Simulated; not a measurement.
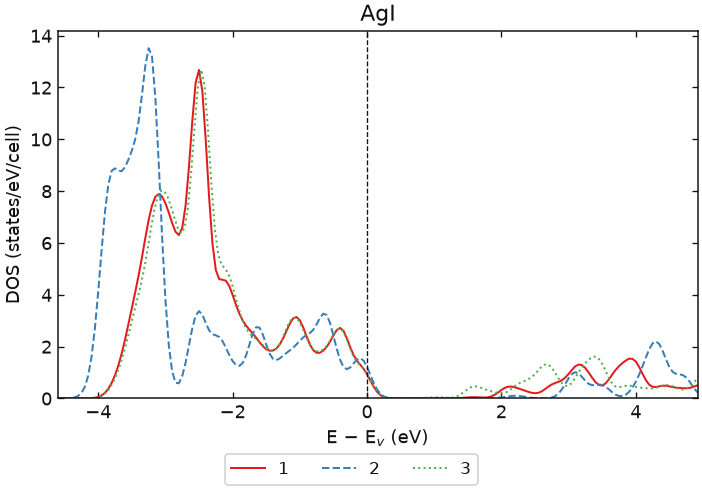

Total densities of states of AgI, space group Fm-3m, 2 atoms in the cell, hydrostatic strain +5.6%, by three methods on the same cell. The curves are built from the levels of the k mesh with Gaussians 0.3 eV wide, which also blur the band edges. Each is counted from its own valence-band top.

### Which curve is which? The methods: r2SCAN, HSE06, PBE.

1 is r2SCAN; 2 is HSE06; 3 is PBE. r2SCAN gives a gap of 1.53 eV, HSE06 gives a gap of 2.09 eV and PBE gives a gap of 0.92 eV.

Settings. r2SCAN: DFT, r2SCAN, plane waves, PAW, no spin polarisation, 8×8×8 k mesh, 500 eV cutoff. HSE06: DFT, HSE06, plane waves, PAW, no spin polarisation, 6×6×6 k mesh, 420 eV cutoff. PBE: DFT, PBE, plane waves, PAW, no spin polarisation, 8×8×8 k mesh, 420 eV cutoff.

Spin-orbit coupling is left out, which matters for I.

Wall time of the runs with 2 atoms in the input: PBE single point, 1.6 s; r2SCAN single point, 4 s; HSE06 single point, 79 s. They ran on 4 threads of Arm Neoverse N1. The times give a sense of scale, and aren't a controlled comparison. The hosts were shared, and the program was a development build.
